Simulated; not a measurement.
Start from this file.

```yaml
crystal:
  lattice:
    - [3.66887, 0.00000, 0.00000]
    - [-1.83444, 3.17734, 0.00000]
    - [0.00000, 0.00000, 5.60175]
  atoms:
    - { symbol: Sn, position: [0.00000, 0.00000, 0.00000] }
    - { symbol: S, position: [0.66667, 0.33333, 0.26390] }
    - { symbol: S, position: [0.33333, 0.66667, 0.73610] }
```

### What crystal do these data define?

It has the composition SnS2. Its lattice is primitive hexagonal, its space group P-3m1 (No. 164). Among the common structure types it is cadmium iodide (CdI₂, 1T) type. Cell content 1 Sn, 2 S; Z = 1. About every Sn there are six S in an octahedral arrangement at 2.58 Å. Around each S lie three Sn in a trigonal pyramidal arrangement at 2.58 Å. The contacts within bonding distance build SnS2 layers parallel to (001).

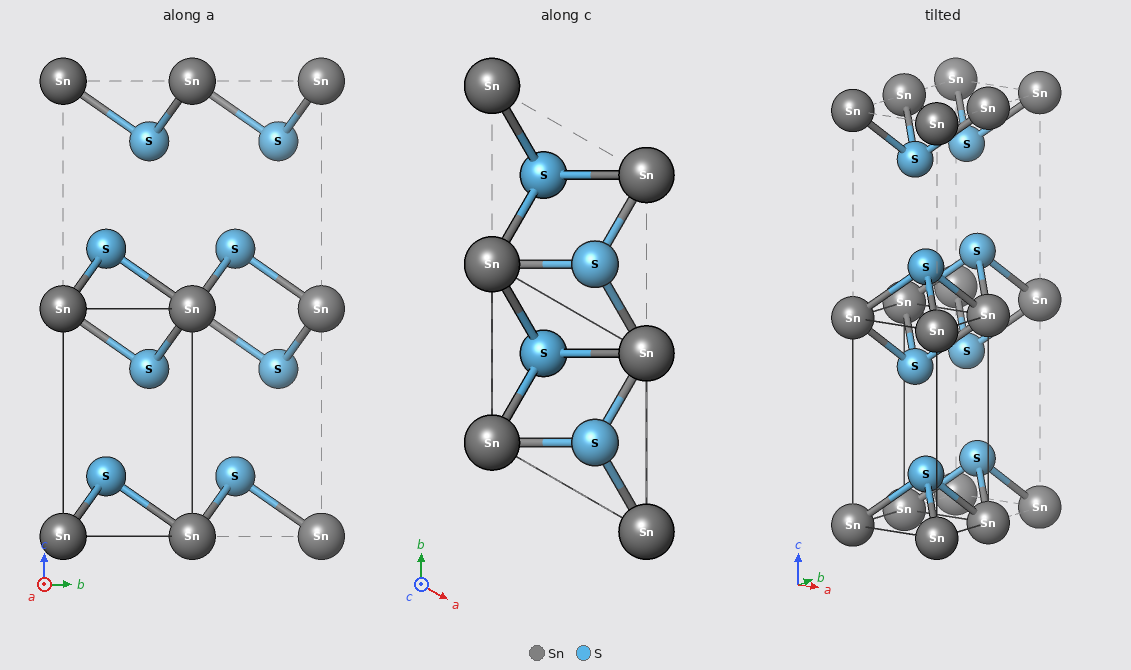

The crystal in a ball-and-stick representation, seen along the a axis, along the c axis and slightly off an axis. The conventional unit cell (solid box) is repeated to 1×2×2 cells. Colours: tin grey, sulfur blue.

Provenance: a measured structure from the Crystallography Open Database. The cell was then strained or its atoms displaced on purpose. It went into a calculation with the program.

Time and hardware: the run behind this (3 atoms in its input) took 14 s of wall time on one thread of Intel Xeon Platinum 8488C (Sapphire Rapids), with a peak memory of 0.62 GiB. Launch command: `dft run input.yaml --threads 1 --pin off --max-ram 4096MiB --backend cpu --events-out ev --progress --plain --runs-dir out`. The host was shared, so the time is rough. The program was a development build.
